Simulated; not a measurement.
System: Ge, space group Fd-3m (No. 227).

The given structure:
```
CELL_PARAMETERS angstrom
0.00000 2.82877 2.82877
2.82877 0.00000 2.82877
2.82877 2.82877 0.00000
ATOMIC_POSITIONS crystal
Ge 0.50000 0.50000 0.50000
Ge 0.75000 0.75000 0.75000
```

How it was computed, with an electronic-structure code: biaxial strain in the xy plane and strain along z of a crystal, fractional coordinates fixed, by plane-wave density functional theory with PAW datasets, free energies less that of the undisturbed cell. Level: PBE, no spin polarisation.

- wave cutoff: 420 eV
- k mesh: 14×14×14
- occupations: Gaussian
- smearing width: 0.15 eV
- k shift: (0, 0, 0) (mesh steps)
- start: as given

Predict the map of the energy change over strain zz and strain xx = yy. The grid: strain zz −0.05, −0.025, 0, 0.025, 0.05 ; strain xx = yy −0.05, −0.025, 0, 0.025, 0.05.

At the origin a neighbouring grid point lies 12 meV/atom lower, so the given structure isn't at the minimum of this landscape. The energy change is least, −12 meV/atom, at strain zz of 0.025 and strain xx = yy of 0.025 (and at symmetry-related or equal points), and largest, 219 meV/atom, at strain zz of −0.05 and strain xx = yy of −0.05. Near the origin the softest direction lies along strain zz, turned by about 21° so that strain xx = yy takes the opposite sign; the curvature across the valley is 4.5 times that along it.

Energy change (meV/atom); rows strain xx = yy, columns strain zz:
|  | −0.05 | −0.025 | 0 | 0.025 | 0.05 |
| --- | --- | --- | --- | --- | --- |
| −0.05 | 219 | 162 | 121 | 94 | 80 |
| −0.025 | 113 | 71 | 42 | 26 | 21 |
| 0 | 49 | 19 | 0 | −8 | −5 |
| 0.025 | 18 | −2 | −12 | −12 | −4 |
| 0.05 | 16 | 4 | 1 | 7 | 20 |

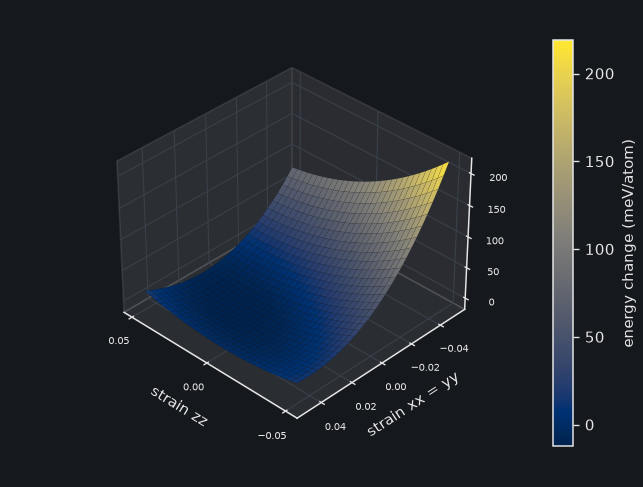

Limits of the calculation: gap closes along the scan on a mesh chosen for the insulator; reference crystal is not relaxed.

Timing: 24 of the runs behind this (PBE single point; inputs of 2 atoms) needed 3.8 to 16 s of wall time each (median 9.1 s), on one thread of AMD EPYC 7R43 (Zen 3) or Arm Neoverse V1. Launch command: `dft run input.yaml --threads 1 --pin off --max-ram 2560MiB --backend cpu --events-out ev --progress --plain --runs-dir out`. The hosts were shared with other jobs. The program was a development build.
